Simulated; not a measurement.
# TiCo2: a changed input and its effect

System: TiCo2 (Fd-3m, 6 atoms in the cell).
Method of run 1: DFT PBEsol, scalar-relativistic, plane waves, PAW, no spin polarisation.

The structure derives from an entry of the Crystallography Open Database. Text and figures count atoms from 1; the logs count them from 0 in places.

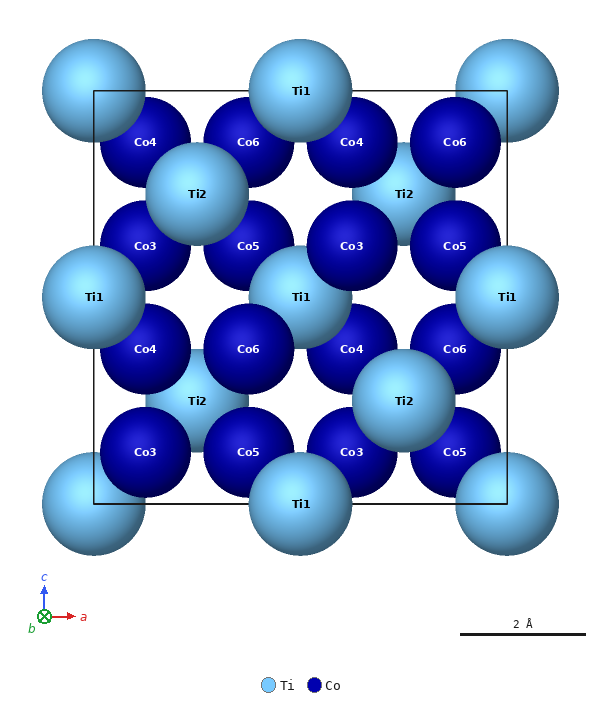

**Figure 1.** The structure as given in the input (spheres-only view of the cell 4 times as large as that of the calculation, set on its symmetry axes, along the b axis; atoms are numbered from 1 in the order of the input).

## The input, run 1
```yaml
crystal:
  lattice:
    - [0.0, 3.3087592262, 3.3087592262]
    - [3.3087592262, 0.0, 3.3087592262]
    - [3.3087592262, 3.3087592262, 0.0]
  atoms:
    - { symbol: Ti, position: [0.5, 0.5, 0.5] }
    - { symbol: Ti, position: [0.75, 0.75, 0.75] }
    - { symbol: Co, position: [0.125, 0.125, 0.125] }
    - { symbol: Co, position: [0.625, 0.125, 0.125] }
    - { symbol: Co, position: [0.125, 0.125, 0.625] }
    - { symbol: Co, position: [0.125, 0.625, 0.125] }
basis:
  ecutwfc: 420
kpoints:
  mp_grid: { grid: [10, 10, 10] }
hamiltonian:
  xc: pbesol
scf:
  occupations: { method: gaussian, width: 0.1 }
output:
  forces: true
  stress: true
  eigenvalues: true
```

Launched with:
```bash
dft run input.yaml --threads 1 --pin off --max-ram 2560MiB --backend cpu --events-out ev --progress --plain --runs-dir out
```

Hardware: 1 thread of Arm Neoverse V1, 24 GiB of memory available, shared host.

## Output, shortened to warnings, some set-up lines, iterations and results (run 1)
```
Basis set: ecut = 420 eV, 1411 PW (Γ), exchange–correlation on 64×64×64 points (8 copies of the dense FFT grid, shifted against one another)
Symmetry: 48 space group operations
k-points: 47 of 1000
Initial density: superposition of atomic densities (neutral atoms: chi_scale 0, normalization atom), corrected by the library's trained network
[...]
SCF iter   1: F=—  HF=-25321.876409 eV  |F-HF|=—  |Δ(HF+E_count)|=         —  Δρ=2.65e-2  dr2=3.21e-1  ethr=1.77e-3  ⟨swp⟩=3.6  Hψ=7510  notcnv=0
SCF iter   2: F=—  HF=-25321.845513 eV  |F-HF|=—  |Δ(HF+E_count)|=   3.09e-2  Δρ=4.88e-3  dr2=1.28e-2  ethr=3.49e-4  ⟨swp⟩=2.9  Hψ=4375  notcnv=0  defer=128
SCF iter   3: F=—  HF=-25321.844271 eV  |F-HF|=—  |Δ(HF+E_count)|=   1.24e-3  Δρ=1.79e-3  dr2=1.96e-3  ethr=1.39e-5  ⟨swp⟩=1.0  Hψ=2505  notcnv=0  defer=128
SCF iter   4: F=—  HF=-25321.844023 eV  |F-HF|=—  |Δ(HF+E_count)|=   2.49e-4  Δρ=3.42e-4  dr2=4.32e-5  ethr=2.13e-6  ⟨swp⟩=2.0  Hψ=3077  notcnv=0  defer=128
SCF iter   5: F=—  HF=-25321.844039 eV  |F-HF|=—  |Δ(HF+E_count)|=   1.62e-5  Δρ=1.14e-4  dr2=4.63e-6  ethr=4.70e-8  ⟨swp⟩=2.0  Hψ=4666  notcnv=0  defer=128
SCF iter   6: F=—  HF=-25321.844038 eV  |F-HF|=—  |Δ(HF+E_count)|=   1.20e-6  Δρ=5.31e-5  dr2=1.25e-6  ethr=5.03e-9  ⟨swp⟩=2.0  Hψ=3346  notcnv=0  defer=128
SCF iter   7: F=—  HF=-25321.844038 eV  |F-HF|=—  |Δ(HF+E_count)|=   9.64e-8  Δρ=1.89e-5  dr2=1.57e-7  ethr=1.36e-9  ⟨swp⟩=1.6  Hψ=2774  notcnv=0  defer=128
SCF iter   8: F=-25321.844038 eV  HF=-25321.844038 eV  |F-HF|=7.31e-9  |Δ(HF+E_count)|=   9.88e-9  Δρ=3.32e-6  dr2=9.76e-9  ethr=1.09e-10  ⟨swp⟩=7.9  Hψ=9818  notcnv=0
SCF 1 converged in 8 iterations: F = -25321.844038 eV  dr2 = 9.76e-9
SCF converged after 8 iterations
Free energy (F): -25321.844038 eV
Harris-Foulkes:  -25321.844038 eV  (|F-HF|=7.31e-9)
Internal energy: -25321.801039 eV  (E = F + TS)
E sigma→0 (E₀):  -25321.822538 eV
Entropy (-TS):   -0.042999 eV (-7.166 meV/atom)
Fermi energy:    17.657912 eV
--- Per-component energies (eV) ---
  E_band       = -1258.947077
  E_kinetic    = 2374.878729
  E_local      = -14113.753242  (includes V_loc(G=0)·N_el)
  E_nonlocal   = 1828.213579
  E_hartree    = 6002.308328
  E_xc         = -830.525393
  E_vxc        = -1069.222116  (∫ρ·V_xc dr)
  E_paw        = -7970.352575  (= ΣΔE_a)
  E_vpaw       = -2283.670842  (= ΣTr[D̂ρ^β])
  E_aug_tail   = 0.000554  (compensation charges beyond the density's cutoff)
  E_ewald      = -12613.603465
  E_core_change = 1.032446  (= ΣΔE_core)
  E_smearing   = -0.042999  (= −TS)
  E_closure    = 0.000000  (closes the sum)
  Σ components = -25321.844038   (vs F -25321.844038, Δ=0.00e0)
--- Forces (eV/Å), atoms counted from 1 ---
  atom   1  Ti    -0.00000000     0.00000000    -0.00000000
  atom   2  Ti    -0.00000000     0.00000000     0.00000000
  atom   3  Co     0.00000000    -0.00000000    -0.00000000
  atom   4  Co     0.00000000    -0.00000000    -0.00000000
  atom   5  Co     0.00000000    -0.00000000     0.00000000
  atom   6  Co     0.00000000    -0.00000000    -0.00000000
  max |Σ_I F_I| component: 6.94e-18 eV/Å
--- Stress (GPa, compression-positive) ---
       -6.387690       0.000000      -0.000000
        0.000000      -6.387690       0.000000
       -0.000000      -0.000000      -6.387690
  P = ⅓ Tr σ = -6.3877 GPa (-63.877 kbar)
```

The input of run 2 differs as follows (lines with − go, lines with + come):
```diff
-    - [0.0, 3.3087592262, 3.3087592262]
-    - [3.3087592262, 0.0, 3.3087592262]
-    - [3.3087592262, 3.3087592262, 0.0]
+    - [0.0, 3.243221934, 3.243221934]
+    - [3.243221934, 0.0, 3.243221934]
+    - [3.243221934, 3.243221934, 0.0]
```

How does run 2 compare with run 1?

With the same functional and potentials, run 2 lies 0.9 meV per atom higher. The pressure goes from −6.39 to 7.55 GPa. The volume per atom goes from 12.07 to 11.37 Å³. The cell is scaled evenly with the atoms at fixed fractional positions, so −ΔP/Δ ln V estimates the bulk modulus midway between the two volumes: about 230 GPa. The number of SCF iterations is the same. The plane waves at Γ go from 1411 to 1363.

## Output, shortened to warnings, some set-up lines, iterations and results (run 2)
```
Basis set: ecut = 420 eV, 1363 PW (Γ), exchange–correlation on 64×64×64 points (8 copies of the dense FFT grid, shifted against one another)
Symmetry: 48 space group operations
k-points: 47 of 1000
Initial density: superposition of atomic densities (neutral atoms: chi_scale 0, normalization atom), corrected by the library's trained network
[...]
SCF iter   1: F=—  HF=-25321.874969 eV  |F-HF|=—  |Δ(HF+E_count)|=         —  Δρ=2.74e-2  dr2=3.10e-1  ethr=1.77e-3  ⟨swp⟩=4.0  Hψ=7681  notcnv=0
SCF iter   2: F=—  HF=-25321.840533 eV  |F-HF|=—  |Δ(HF+E_count)|=   3.44e-2  Δρ=4.96e-3  dr2=1.12e-2  ethr=3.37e-4  ⟨swp⟩=2.9  Hψ=4378  notcnv=0  defer=126
SCF iter   3: F=—  HF=-25321.838984 eV  |F-HF|=—  |Δ(HF+E_count)|=   1.55e-3  Δρ=1.78e-3  dr2=1.58e-3  ethr=1.22e-5  ⟨swp⟩=1.1  Hψ=2509  notcnv=0  defer=126
SCF iter   4: F=—  HF=-25321.838650 eV  |F-HF|=—  |Δ(HF+E_count)|=   3.35e-4  Δρ=3.89e-4  dr2=5.90e-5  ethr=1.72e-6  ⟨swp⟩=2.0  Hψ=3322  notcnv=0  defer=126
SCF iter   5: F=—  HF=-25321.838681 eV  |F-HF|=—  |Δ(HF+E_count)|=   3.12e-5  Δρ=1.58e-4  dr2=8.81e-6  ethr=6.41e-8  ⟨swp⟩=2.1  Hψ=3640  notcnv=0  defer=126
SCF iter   6: F=—  HF=-25321.838679 eV  |F-HF|=—  |Δ(HF+E_count)|=   2.03e-6  Δρ=4.63e-5  dr2=9.43e-7  ethr=9.57e-9  ⟨swp⟩=2.1  Hψ=3339  notcnv=0  defer=126
SCF iter   7: F=—  HF=-25321.838679 eV  |F-HF|=—  |Δ(HF+E_count)|=   5.99e-8  Δρ=2.34e-5  dr2=2.49e-7  ethr=1.03e-9  ⟨swp⟩=2.3  Hψ=4300  notcnv=0  defer=126
SCF iter   8: F=-25321.838679 eV  HF=-25321.838679 eV  |F-HF|=3.09e-9  |Δ(HF+E_count)|=   1.79e-8  Δρ=2.57e-6  dr2=3.37e-9  ethr=1.09e-10  ⟨swp⟩=7.9  Hψ=9021  notcnv=0
SCF 1 converged in 8 iterations: F = -25321.838679 eV  dr2 = 3.37e-9
SCF converged after 8 iterations
Free energy (F): -25321.838679 eV
Harris-Foulkes:  -25321.838679 eV  (|F-HF|=3.09e-9)
Internal energy: -25321.799156 eV  (E = F + TS)
E sigma→0 (E₀):  -25321.818917 eV
Entropy (-TS):   -0.039523 eV (-6.587 meV/atom)
Fermi energy:    18.970129 eV
--- Per-component energies (eV) ---
  E_band       = -1147.255003
  E_kinetic    = 2387.578391
  E_local      = -13726.051343  (includes V_loc(G=0)·N_el)
  E_nonlocal   = 1828.955438
  E_hartree    = 5862.920952
  E_xc         = -834.881122
  E_vxc        = -1075.042831  (∫ρ·V_xc dr)
  E_paw        = -7972.861989  (= ΣΔE_a)
  E_vpaw       = -2288.538244  (= ΣTr[D̂ρ^β])
  E_aug_tail   = 0.000481  (compensation charges beyond the density's cutoff)
  E_ewald      = -12868.492410
  E_core_change = 1.032446  (= ΣΔE_core)
  E_smearing   = -0.039523  (= −TS)
  E_closure    = -0.000000  (closes the sum)
  Σ components = -25321.838679   (vs F -25321.838679, Δ=0.00e0)
--- Forces (eV/Å), atoms counted from 1 ---
  atom   1  Ti     0.00000000    -0.00000000    -0.00000000
  atom   2  Ti     0.00000000     0.00000000     0.00000000
  atom   3  Co     0.00000000    -0.00000000     0.00000000
  atom   4  Co     0.00000000     0.00000000    -0.00000000
  atom   5  Co     0.00000000    -0.00000000    -0.00000000
  atom   6  Co     0.00000000    -0.00000000    -0.00000000
  max |Σ_I F_I| component: 2.08e-17 eV/Å
--- Stress (GPa, compression-positive) ---
        7.552757       0.000000      -0.000000
       -0.000000       7.552757      -0.000000
       -0.000000      -0.000000       7.552757
  P = ⅓ Tr σ = 7.5528 GPa (75.528 kbar)
```

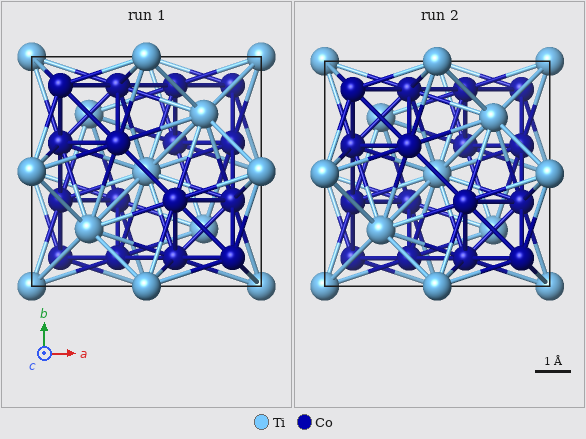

**Figure 2.** The two input geometries at one scale (ball-and-stick view of the cell 4 times as large as that of the calculation, set on its symmetry axes, along the c axis). No atom moves by more than 0.005 Å relative to the cell. The volume changes by −5.8 %, with a = b = c 6.618 → 6.486 Å (−2.0 %). Among the contacts that change: Ti–Ti 2.865 → 2.809 Å, Co–Ti 2.743 → 2.689 Å, Co–Co 2.340 → 2.293 Å.

## The two runs side by side

```csv
quantity,run 1,run 2
outcome,converged,converged
free energy per atom (eV),−4220.3073,−4220.3064
"energy per atom, smearing taken to zero (eV)",−4220.3038,−4220.3032
gap on the mesh (eV),0.00,0.00
pressure (GPa),−6.39,7.55
volume per atom (Å³),12.07,11.37
largest force (eV/Å),0.000,0.000
SCF iterations,8,8
irreducible k-points,47,47
plane waves at Γ,1411,1363
wall time (shared host),13 s,12 s
```

For both runs: The run has no spin polarisation, so a magnetic state may lie lower. For run 1: The cell is under a tension of 6.4 GPa at this level, so it is not at its volume of zero pressure. For run 2: The cell is under a pressure of 7.6 GPa at this level, so it is not at its volume of zero pressure.
